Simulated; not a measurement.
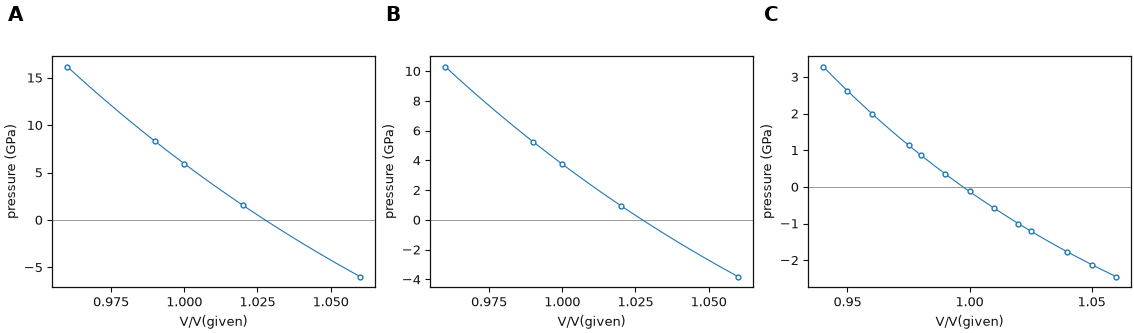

Each panel shows the pressure against V/V(given) for one of these solids: AgCl, Pm-3m (No. 221), 20.2 Å³/atom; TiO₂, I4_1/amd (No. 141), 11.4 Å³/atom; WSe₂, P6_3/mmc (No. 194), 20.3 Å³/atom.

How it was computed, with an electronic-structure code: periodic Kohn-Sham DFT of a crystal at fixed atoms, scaled to the stated factor times the given cell; pressure positive in compression, energy less spherical unpolarised free atoms. Level: PBE.

> Which panel belongs to which solid?

A is TiO₂ (pressure from −6.0 GPa to 16.2 GPa); B is WSe₂ (pressure from −3.8 GPa to 10.3 GPa); C is AgCl (pressure from −2.446 GPa to 3.284 GPa).

For TiO₂, limits of the calculation: the atomic fractions, and in a volume scan the shape, are frozen while scaling, which makes layered, chain and framework solids too stiff.

For WSe₂, limits of the calculation: field gradient without spin-orbit coupling on heavy atoms; no spin-orbit coupling on heavy atoms; the atomic fractions, and in a volume scan the shape, are frozen while scaling, which makes layered, chain and framework solids too stiff.

Run times: 23 timed runs behind this (inputs of 2 to 6 atoms) needed 2.5 to 63 s of wall time each (median 3.1 s), on 1 to 2 threads of various Arm Neoverse and Intel Xeon processors. The hosts were shared, so the times are rough. The program was a development build.
